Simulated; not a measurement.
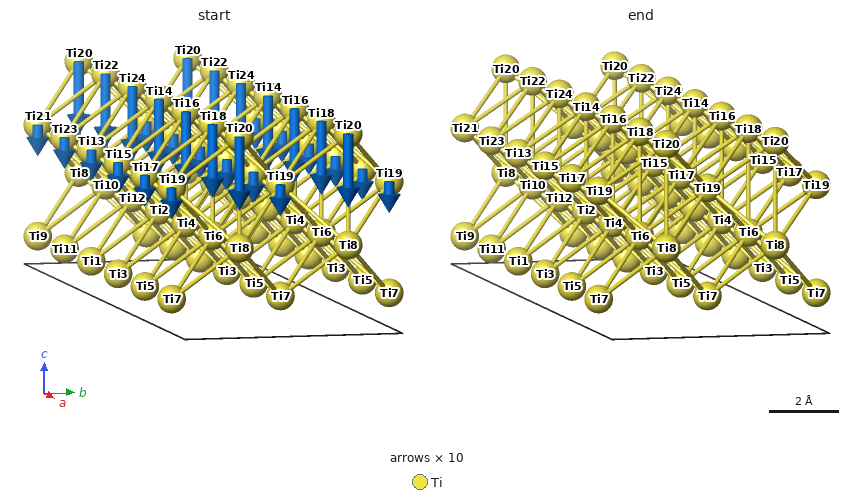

The structure of a slab of composition Ti (cut from the Im-3m phase) before (left) and after (right) a constrained relaxation, at one scale. The blue arrows give the displacements, 10 times their true length.

Style: ball-and-stick. Shown: the 1 × 2 repeat of the cell, outlined in the plane, without the vacuum (origin shifted), slightly off an axis.

Case: flat (0 0 1) slab. 12 atoms are held fixed.

The calculation used DFT PBE, scalar-relativistic, plane waves, PAW.

Input
```yaml
crystal:
  lattice:
    - [19.533033156, 0.0, 0.0]
    - [0.0, 3.255505526, 0.0]
    - [0.0, 0.0, 18.511011052]
  atoms:
    - { symbol: Ti, position: [0.0, 0.0, 0.081032851] }
    - { symbol: Ti, position: [0.0833333333, 0.5, 0.168967149] }
    - { symbol: Ti, position: [0.1666666667, 0.0, 0.081032851] }
    - { symbol: Ti, position: [0.25, 0.5, 0.168967149] }
    - { symbol: Ti, position: [0.3333333333, 0.0, 0.081032851] }
    - { symbol: Ti, position: [0.4166666667, 0.5, 0.168967149] }
    - { symbol: Ti, position: [0.5, 0.0, 0.081032851] }
    - { symbol: Ti, position: [0.5833333333, 0.5, 0.168967149] }
    - { symbol: Ti, position: [0.6666666667, 0.0, 0.081032851] }
    - { symbol: Ti, position: [0.75, 0.5, 0.168967149] }
    - { symbol: Ti, position: [0.8333333333, 0.0, 0.081032851] }
    - { symbol: Ti, position: [0.9166666667, 0.5, 0.168967149] }
    - { symbol: Ti, position: [0.0, 0.0, 0.2569014471] }
    - { symbol: Ti, position: [0.0833333333, 0.5, 0.3448357451] }
    - { symbol: Ti, position: [0.1666666667, 0.0, 0.2569014471] }
    - { symbol: Ti, position: [0.25, 0.5, 0.3448357451] }
    - { symbol: Ti, position: [0.3333333333, 0.0, 0.2569014471] }
    - { symbol: Ti, position: [0.4166666667, 0.5, 0.3448357451] }
    - { symbol: Ti, position: [0.5, 0.0, 0.2569014471] }
    - { symbol: Ti, position: [0.5833333333, 0.5, 0.3448357451] }
    - { symbol: Ti, position: [0.6666666667, 0.0, 0.2569014471] }
    - { symbol: Ti, position: [0.75, 0.5, 0.3448357451] }
    - { symbol: Ti, position: [0.8333333333, 0.0, 0.2569014471] }
    - { symbol: Ti, position: [0.9166666667, 0.5, 0.3448357451] }
basis:
  ecutwfc: 420
kpoints:
  mp_grid: { grid: [2, 10, 1] }
hamiltonian:
  xc: pbe
scf:
  occupations: { method: gaussian, width: 0.1 }
output:
  forces: true
  eigenvalues: true
  populations: true
  write_density: true
  write_potential: true
  elf: true
  volumetric_format: npy
relax:
  adjacent_minimum: "off"
  f_tol: 0.02
  max_steps: 45
  constraints: [{ sites: [0, 1, 2, 3, 4, 5, 6, 7, 8, 9, 10, 11] }]
efield:
  axis: 3
  dipole_correction: true
  ramp_width: 0.04
```

Run as
```bash
dft run input.yaml --threads 4 --pin off --max-ram 11264MiB --backend cpu --events-out ev --progress --plain --runs-dir out
```

Summarise the run.

Answer. The energy falls by 0.299 eV per cell of the calculation in 3 accepted moves (4 points after the start). The largest force component left free by the constraints goes from 0.59 to 0.0094 eV/Å. 1 step only repeated the SCF at the same geometry. The largest moves, 0.22 Å, are those of Ti14, Ti16, Ti18, Ti20, Ti22 and Ti24. Ti14 goes along the normal (−c). The cell stays as it was. Some distances before and after: Ti10–Ti22 3.256 → 3.039 Å, Ti11–Ti23 3.256 → 3.163 Å, Ti13–Ti14 2.819 → 2.750 Å, Ti10–Ti21 2.819 → 2.767 Å. Among the angles between lasting bonds that change: Ti15–Ti16–Ti17 109.5° → 113.7°, Ti15–Ti16–Ti15 70.5° → 72.6°. Cost: 3.1 min on 4 threads of Intel(R) Xeon(R) 6975P-C (Granite Rapids) (shared host), peak memory 4.5 GiB.
